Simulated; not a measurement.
## AlP: a failed or faulty run and its cure

System: AlP (F-43m, 2 atoms in the cell).
Method of run A: DFT, PBE, plane waves, PAW.

The structure derives from an entry of the Crystallography Open Database. The geometry comes from this level: r2SCAN. Text and figures count atoms from 1; the logs count them from 0 in places.

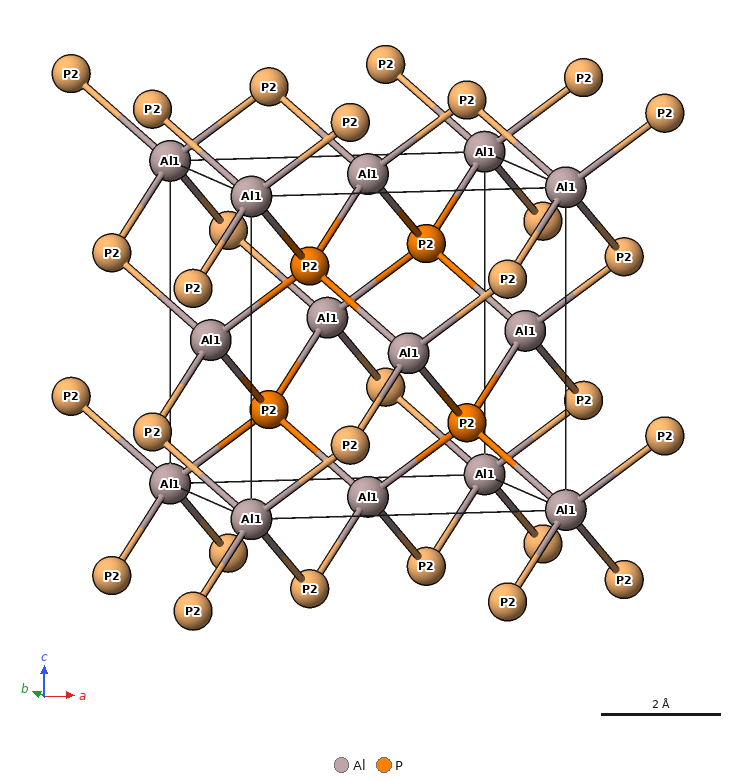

The structure as given in the input (ball-and-stick view of the cell 4 times as large as that of the calculation, set on its symmetry axes, seen slightly off an axis; neighbours outside the cell are drawn fainter; atoms are numbered from 1 in the order of the input). Near neighbours in the crystal (not all of them lie inside the picture): Al has 4 P at 2.37 Å; P has 4 Al at 2.37 Å.

### Input, run A
```yaml
crystal:
  lattice:
    - [0.0, 2.7392607946, 2.7392607946]
    - [2.7392607946, 0.0, 2.7392607946]
    - [2.7392607946, 2.7392607946, 0.0]
  atoms:
    - { symbol: Al, position: [0.0, 0.0, 0.0] }
    - { symbol: P, position: [0.25, 0.25, 0.25] }
kpoints:
  mp_grid: { grid: [0, 4, 4] }
hamiltonian:
  xc: pbe
scf:
  occupations: { method: fixed }
  n_extra_bands: 4
output:
  forces: true
  stress: true
  eigenvalues: true
```

Command:
```bash
dft run input.yaml --threads 4 --pin off --max-ram 3686MiB --backend cpu --events-out ev --progress --plain --runs-dir out
```

Hardware: 4 threads of Arm Neoverse V2, 24 GiB of memory available, shared host.

### Output (run A)
```
Error: invalid value for `kpoints.mp_grid.grid`: each dimension must be in 1..=255
```

> What went wrong, and how is the input to be mended?

Some settings of this run were drawn to be unusual or wrong. The program refused the input: “invalid value for `kpoints.mp_grid.grid`: each dimension must be in 1..=255”

A run of the same system that converges differs from this input as follows (lines with − go, lines with + come):
```diff
-  mp_grid: { grid: [0, 4, 4] }
+  mp_grid: { grid: [6, 6, 6] }
```

### Output, shortened to warnings, some set-up lines, iterations and results (run B)
```
Basis set: ecut = 420 eV, 821 PW (Γ), exchange–correlation on 54×54×54 points (8 copies of the dense FFT grid, shifted against one another)
Symmetry: 24 space group operations
k-points: 16 of 216 (time reversal used)
Initial density: superposition of atomic densities (neutral atoms: chi_scale 0, normalization atom), corrected by the library's trained network
[...]
SCF iter   1: F=—  HF=-1294.433146 eV  |F-HF|=—  |Δ(HF+E_count)|=         —  Δρ=1.08e-3  dr2=7.63e-4  ethr=1.77e-3  ⟨swp⟩=5.3  Hψ=937  notcnv=0  defer=28
SCF iter   2: F=—  HF=-1294.432936 eV  |F-HF|=—  |Δ(HF+E_count)|=   2.09e-4  Δρ=3.44e-4  dr2=3.73e-5  ethr=9.54e-6  ⟨swp⟩=2.9  Hψ=362  notcnv=0  defer=29
SCF iter   3: F=—  HF=-1294.432990 eV  |F-HF|=—  |Δ(HF+E_count)|=   5.36e-5  Δρ=1.39e-4  dr2=4.79e-6  ethr=4.66e-7  ⟨swp⟩=2.1  Hψ=188  notcnv=0  defer=27
SCF iter   4: F=—  HF=-1294.432999 eV  |F-HF|=—  |Δ(HF+E_count)|=   8.50e-6  Δρ=2.53e-5  dr2=4.36e-7  ethr=5.99e-8  ⟨swp⟩=2.4  Hψ=193  notcnv=0  defer=27
SCF iter   5: F=-1294.432998 eV  HF=-1294.432998 eV  |F-HF|=1.96e-9  |Δ(HF+E_count)|=   1.67e-7  Δρ=3.11e-6  dr2=5.61e-9  ethr=5.44e-9  ⟨swp⟩=2.2  Hψ=181  notcnv=0  defer=28
SCF iter   6: F=-1294.432998 eV  HF=-1294.432998 eV  |F-HF|=6.41e-10  |Δ(HF+E_count)|=  2.16e-10  Δρ=1.37e-6  dr2=1.13e-9  ethr=7.01e-11  ⟨swp⟩=7.0  Hψ=937  notcnv=0
SCF 1 converged in 6 iterations: F = -1294.432998 eV  dr2 = 1.13e-9
SCF converged after 6 iterations
Free energy (F): -1294.432998 eV
Harris-Foulkes:  -1294.432998 eV  (|F-HF|=6.41e-10)
Internal energy: -1294.432998 eV  (E = F + TS)
E sigma→0 (E₀):  -1294.432998 eV
Fermi energy:    4.951953 eV
--- Per-component energies (eV) ---
  E_band       = 4.290757
  E_kinetic    = 93.661234
  E_local      = -83.009550  (includes V_loc(G=0)·N_el)
  E_nonlocal   = 44.566981
  E_hartree    = 25.202232
  E_xc         = -101.480029
  E_vxc        = -89.983143  (∫ρ·V_xc dr)
  E_paw        = -1036.893918  (= ΣΔE_a)
  E_vpaw       = -11.349054  (= ΣTr[D̂ρ^β])
  E_aug_tail   = 0.000001  (compensation charges beyond the density's cutoff)
  E_ewald      = -236.479949
  E_smearing   = -0.000000  (= −TS)
  E_closure    = 0.000000  (closes the sum)
  Σ components = -1294.432998   (vs F -1294.432998, Δ=0.00e0)
--- Forces (eV/Å), atoms counted from 1 ---
  atom   1  Al     0.00000000    -0.00000000     0.00000000
  atom   2  P     -0.00000000     0.00000000     0.00000000
  max |Σ_I F_I| component: 1.85e-17 eV/Å
--- Stress (GPa, compression-positive) ---
        1.399206      -0.000000      -0.000000
       -0.000000       1.399206       0.000000
       -0.000000       0.000000       1.399206
  P = ⅓ Tr σ = 1.3992 GPa (13.992 kbar)
```

### The two runs side by side

```tsv
quantity	run A	run B
outcome	refused	converged
free energy per atom (eV)	–	−647.2165
gap on the mesh (eV)	–	1.60
pressure (GPa)	–	1.40
volume per atom (Å³)	–	20.55
largest force (eV/Å)	–	0.000
SCF iterations	–	6
irreducible k-points	–	16
plane waves at Γ	–	821
```
